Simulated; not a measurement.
The coordinates of a crystal:

Space group R-3c:H (No. 167). a = 5.575 Å, b = 5.575 Å, c = 14.757 Å, α = 90.00°, β = 90.00°, γ = 120.00°
| atom | site | symmetry | x | y | z |
| --- | --- | --- | --- | --- | --- |
| In | 12c | 3. | 0.3333 | 0.6667 | 0.3094 |
| O | 18e | .2 | 0.9632 | 0.6299 | 0.0833 |

> Say what kind of structure these coordinates give.

Its composition is In2O3. The space group is R-3c (No. 167); the lattice is rhombohedral (trigonal R). Prototype: corundum. Cell content 12 In, 18 O; Z = 6. Each In atom has six O in a distorted octahedral arrangement at 2.16 to 2.29 Å around it. Around each O lie four In at 2.16 to 2.29 Å. The bonds build a three-dimensional framework.

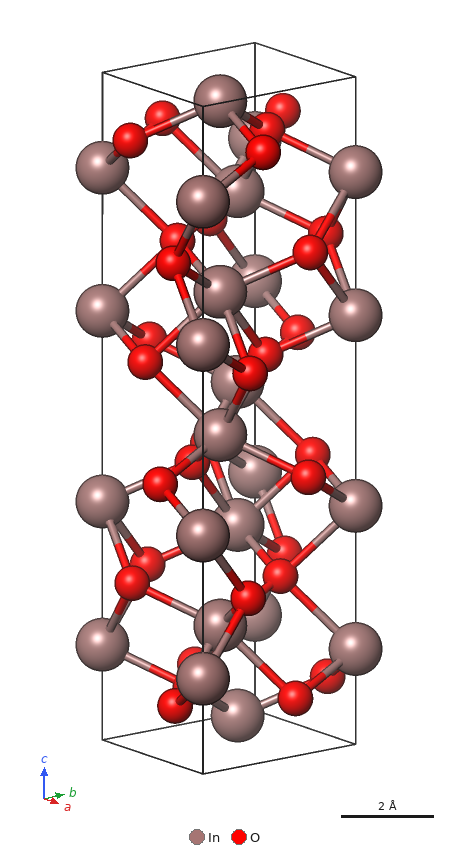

Ball-and-stick drawing of the structure, looking slightly off an axis. The lines enclose the conventional unit cell; boundary atoms appear with their images.

It goes back to a structure listed in the Materials Project. The final geometry of a relaxation with DFT PBE, scalar-relativistic, plane waves, PAW is shown.

Run time: the PBE cell relaxation behind this (10 atoms in its input) needed 28 s (wall time) on one thread of Intel Xeon 6975P-C (Granite Rapids), with a peak memory of 0.53 GiB. The host was shared, and the program was a development build.
